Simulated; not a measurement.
A series of calculations on Bi2Te3

**1. Relaxation**

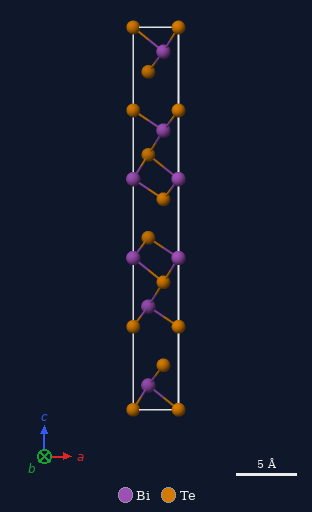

Crystalline Bi2Te3 (set up in R-3m), before the relaxation. The picture is a ball-and-stick view of the conventional cell (3 times the calculation's cell), seen along the b axis. Lengths and directions refer to the drawn axes.

Case: volume × 0.97, shape and atoms relaxed.

Method: DFT r2SCAN, scalar-relativistic, plane waves, PAW.

Input
```yaml
crystal:
  lattice:
    - [2.1870309333, 1.262682898, 10.6642580932]
    - [-2.1870309333, 1.262682898, 10.6642580932]
    - [0.0, -2.5253657961, 10.6642580932]
  atoms:
    - { symbol: Bi, position: [0.3968272165, 0.3968272165, 0.3968272165] }
    - { symbol: Bi, position: [0.6031727835, 0.6031727835, 0.6031727835] }
    - { symbol: Te, position: [0.0, 0.0, 0.0] }
    - { symbol: Te, position: [0.2170825055, 0.2170825055, 0.2170825055] }
    - { symbol: Te, position: [0.7829174945, 0.7829174945, 0.7829174945] }
basis:
  ecutwfc: 500
kpoints:
  mp_grid: { grid: [12, 12, 12] }
hamiltonian:
  xc: r2scan
scf:
  occupations: { method: gaussian, width: 0.02 }
output:
  forces: true
  stress: true
  eigenvalues: true
relax:
  adjacent_minimum: "off"
  f_tol: 0.01
  max_steps: 30
  cell: { stress_tol: 0.1, fix: [volume] }
```

Run as
```bash
dft run input.yaml --threads 2 --pin off --max-ram 5120MiB --backend cpu --events-out ev --progress --plain --runs-dir out
```

What does the optimiser find from here?

The energy falls by 3.0 meV per atom in 1 accepted move (3 points after the start). Largest force component: 0.24 eV/Å at the start, 0.0076 eV/Å at the end. Pressure: 1.57 GPa at the start and 0.69 GPa at the end. The line search rejected the trial step at point 1 of the run, counted from 0. The SCF was repeated once at an unchanged geometry on a basis and grid sized afresh for the cell, which shifted the energy by less than 0.05 meV per atom at most. The largest moves relative to the cell, 0.075 Å, are those of Te4 and Te5. Te4 goes along −c. Largest moves by element: Te 0.075 Å, Bi 0.036 Å. The drawn cell changes at constant volume: a = b 4.374 → 4.393 Å (+0.4 %), c 31.993 → 31.716 Å (−0.9 %). Among the contacts that change: Bi1–Te5 3.037 → 3.060 Å, Bi1–Te3 3.241 → 3.261 Å. The space group stays R-3m (No. 166). The run took 6.7 min on 2 threads of Arm Neoverse V1, with other jobs on the host, peak memory 1.8 GiB.

After the run, drawn alike:

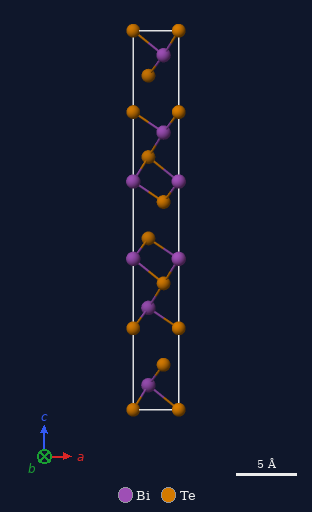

Limits of the set-up: without a dispersion correction the spacing of layers or molecules that only dispersion holds together is unreliable.

**2. Relaxation**

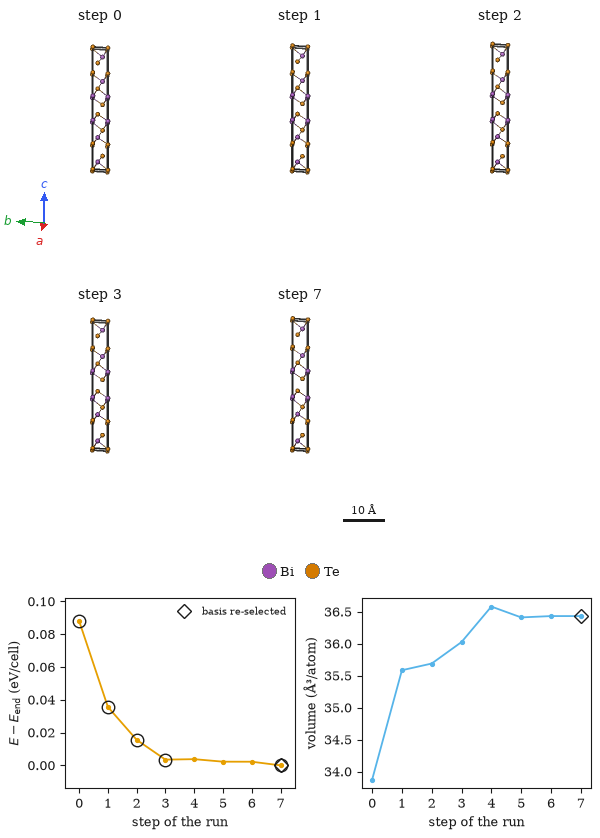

Frames of a relaxation of crystalline Bi₂Te₃ (set up in R-3m), marked on the history of the run. Style: ball-and-stick. Shown: the conventional cell (3 times the calculation's cell), from a free direction. Lengths and directions refer to the drawn axes.

The calculation used DFT r2SCAN, scalar-relativistic, plane waves, PAW. (plane-wave cutoff 500 eV; k-point mesh 12 × 12 × 12; occupations gaussian; smearing width 0.02 eV; no spin polarisation; cell and atoms relaxed; force threshold 0.005 eV/Å; at most 80 steps)

Describe the path.

The largest moves relative to the cell, 0.25 Å, are those of Te atoms. By element the largest moves are Te 0.25 Å, Bi 0.10 Å. The drawn cell changes as follows: a = b 4.386 → 4.419 Å (+0.7 %), c 30.497 → 32.319 Å (+6.0 %); the volume changes by +7.6 %. Some distances before and after: Bi–Te 3.247 → 3.274 Å, Bi–Te 3.074 → 3.068 Å. The space group stays R-3m (No. 166). The energy falls by 88.1 meV per cell of the calculation in 6 accepted moves (7 points after the start). Largest force component: 0.29 eV/Å at the start, 0.00095 eV/Å at the end. Pressure: 1.28 GPa at the start and 0.01 GPa at the end. At 1 point the geometry stayed and the basis and grid were re-selected for the new cell (energy shift of 2.2 meV per cell of the calculation at most each time). The run took 12 min on 2 threads of Arm Neoverse V1, on a shared host, peak memory 1.8 GiB. Energy changes below include the shifts from bases selected anew. From step 0 to 1: Te atoms move most (0.09 Å), volume +5.1 %, energy −52.5 meV per cell of the calculation. From step 1 to 2: Te atoms move most (0.05 Å), volume +0.3 %, energy −20.0 meV per cell of the calculation. From step 2 to 3: Te atoms move most (0.07 Å), volume +0.9 %, energy −12.1 meV per cell of the calculation. From step 3 to 7: Te atoms move most (0.04 Å), volume +1.1 %, energy −3.5 meV per cell of the calculation.

```
step  E − E(0), meV/atom  largest force component, eV/Å  pressure, GPa  volume, Å³/atom                      note
   0                0.00                         0.2940           1.28           33.871                          
   1              -10.49                         0.1235          -0.26           35.585                          
   2              -14.50                         0.0574          -0.04           35.690                          
   3              -16.91                         0.0265           0.15           36.026                          
   4              -16.86                         0.0821          -0.31           36.581                          
   5              -17.16                         0.0133          -0.02           36.412                          
   6              -17.17                         0.0010           0.00           36.433                          
   7              -17.61                         0.0009           0.01           36.433  same geometry, new basis
```

Limits of the set-up: without a dispersion correction the spacing of layers or molecules that only dispersion holds together is unreliable.

**3. A change**

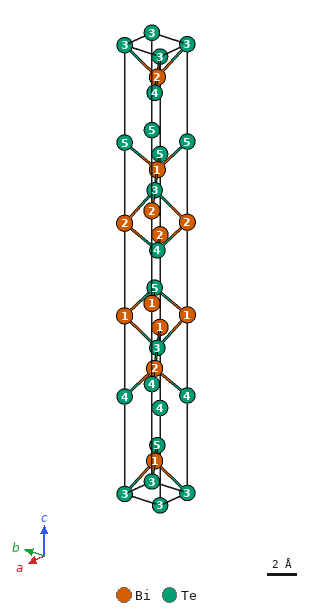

This is solid Bi2Te3 (set up in R-3m). The picture is a ball-and-stick view of the conventional cell (3 times the calculation's cell), seen from a free direction. Lengths and directions refer to the drawn axes.

The calculation used DFT r2SCAN, scalar-relativistic, plane waves, PAW. (plane-wave cutoff 500 eV; k-point mesh 12 × 12 × 12; occupations gaussian; smearing width 0.02 eV; no spin polarisation)

The variant: The volume is changed by −3.0 %. The cell's shape and the atoms are relaxed at that volume.

**What is the effect?**

It costs 2.2 meV per atom. The pressure goes from 0.0 to 0.7 GPa. The volume changes by −3.0 %, with a = b 4.419 → 4.393 Å (−0.6 %), c 32.319 → 31.716 Å (−1.9 %). The largest moves relative to the cell, 0.075 Å, are those of Te4 and Te5. Te5 goes along +c. Largest moves by element: Te 0.075 Å, Bi 0.036 Å. Near-neighbour distances before and after: Bi–Te 3.274 → 3.261 Å, Bi–Te 3.068 → 3.060 Å. The space group stays R-3m (No. 166).

Drawn alike, the variant:

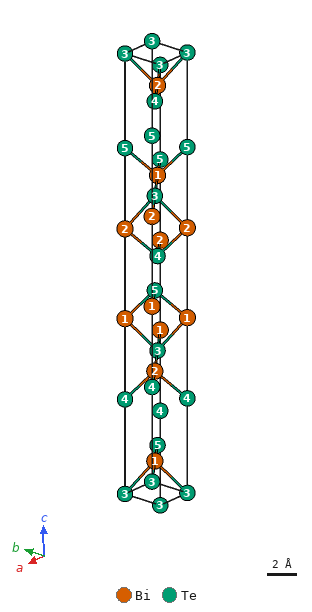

Limits of the set-up: without a dispersion correction the spacing of layers or molecules that only dispersion holds together is unreliable.
